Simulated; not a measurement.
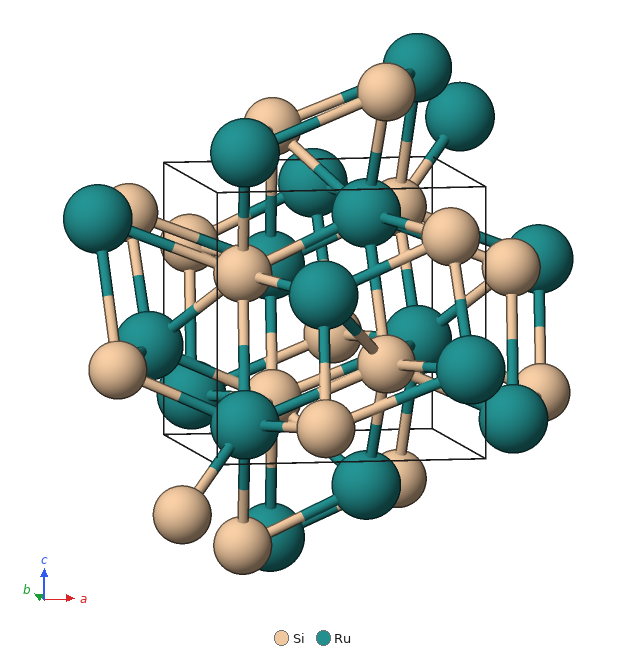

The figure gives a ball-and-stick picture of the atoms, viewed slightly off an axis. The conventional unit cell is outlined; an atom on or near a face, edge or corner is repeated at each equivalent position. Every bond is drawn to its end, so some atoms lie outside the box.

SiRu, space group P2_13 (No. 198), a = 4.705 Å, b = 4.705 Å, c = 4.705 Å, α = 90.00°, β = 90.00°, γ = 90.00°. Origin of the cell: a structure listed in the Materials Project. Earlier steps of the study may have refined or changed the cell and positions. A calculation with the program used it as input.

This one geometry was computed with an electronic-structure code (DFT, plane waves, PAW) at five levels of theory: HSE06, PBE with spin-orbit coupling, PBE, r2SCAN and PBE0. It was relaxed beforehand with r2SCAN.

### Which level gives the highest pressure at this volume, and what does that say about its equilibrium volume?

Highest: PBE with spin-orbit coupling (5.0 GPa) and PBE (4.9 GPa), which points to the largest equilibrium volume. Lowest, with the smallest volume: HSE06 (-3.9 GPa) and PBE0 (-3.9 GPa). Levels within 0.5 GPa of each other can't be told apart.

### How does the band gap change with the level of theory?

PBE with spin-orbit coupling: a gap of 0.16 eV, indirect; PBE: a gap of 0.24 eV, indirect; r2SCAN: a gap of 0.29 eV, indirect; HSE06: a gap of 0.75 eV, indirect; PBE0: a gap of 1.42 eV, indirect.

### Collect the results in a table.

| level | cutoff (eV) | k-mesh of the run's cell | gap (eV) | pressure (GPa) |
| --- | --- | --- | --- | --- |
| HSE06 | 420 | 4×4×4 | 0.75 | -3.9 |
| PBE with spin-orbit coupling | 420 | 6×6×6 | 0.16 | 5.0 |
| PBE | 420 | 6×6×6 | 0.24 | 4.9 |
| r2SCAN | 500 | 6×6×6 | 0.29 | 0.0 |
| PBE0 | 420 | 4×4×4 | 1.42 | -3.9 |

Gaps are taken on the k-mesh, the band path or extra points of each run.

Cost: 5 timed runs behind this (inputs of 8 atoms) needed 9 s to 1.7 min of wall time each (median 38 s), on 4 threads of Arm Neoverse V1. For example: PBE band structure, 9 s; r2SCAN single point, 11 s; PBE0 single point, 99 s; HSE06 single point, 1.7 min. Launch command: `dft run input.yaml --threads 4 --pin off --max-ram 5529MiB --backend cpu --events-out ev --progress --plain --runs-dir out`. This isn't a like-for-like benchmark. The hosts were shared, and the program was a development build.
